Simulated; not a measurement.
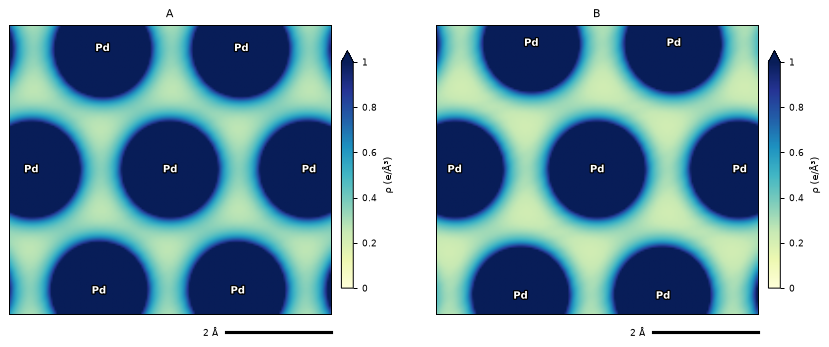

Pd. The valence charge density (pseudo) of two cells that differ in size and shape, on the (100) plane of each (indices in the axes of the calculation cell), at one length scale and on one colour scale: B has 14.7 Å³ an atom and A 13.3.

Space group I4/mmm.

Theory: DFT PBEsol, scalar-relativistic, plane waves, PAW.

The density is the valence pseudo-density of a PAW calculation; it isn't the true density close to the nuclei.

> What changes from the larger cell to the smaller?

From the larger cell to the smaller, the shortest Pd–Pd contact goes from 2.72 to 2.65 Å, and the density at its midpoint from 0.32 to 0.37 e/Å³; the pressure goes from −1.5 to 24 GPa.

Timing: of two timed runs behind this (PBEsol single point), the shorter took 6.7 s of wall time and the longer 7.1 s, on one thread of Arm Neoverse V2. The hosts were shared, and the program was a development build.
